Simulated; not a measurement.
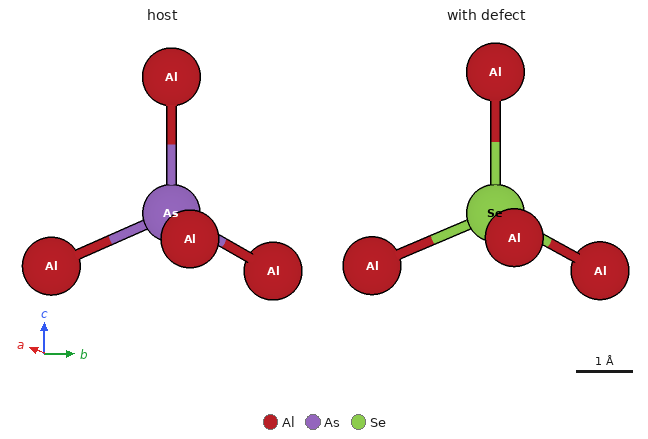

Left: perfect AlAs. Right: the same region with one point defect, after relaxing the atoms in a supercell of 48 sites. Style: ball-and-stick. Shown: the atoms within 3.8 Å of one point, from a free direction.

Computed with DFT PBE, scalar-relativistic, plane waves, PAW. (plane-wave cutoff 420 eV; k-point mesh 1 × 1 × 1; occupations gaussian; smearing width 0.01 eV; no spin polarisation) The cell is small and the k-mesh coarse, so the numbers are rough. A uniform background neutralises the charged cell. The axes drawn are those of the host's conventional cell.

> Which defect is it?

An arsenic atom is replaced by selenium.

The charge state of the cell is −1.

> What does the relaxation do around it?

In the host the As atom has 4 Al at 2.48 to 2.49 Å; the Se atom ends with 4 Al at 2.54 to 2.58 Å. Of the host's atoms, an aluminium atom moves furthest from its site, by 0.09 Å.

Time and hardware: of two of the runs behind this (inputs of 48 atoms), the shorter needed 6.8 s of wall time and the longer 10 s, on 4 threads of Intel Xeon 6975P-C (Granite Rapids) or Intel Xeon at 2.7 GHz. The machines were shared with other jobs. The program was a development build.
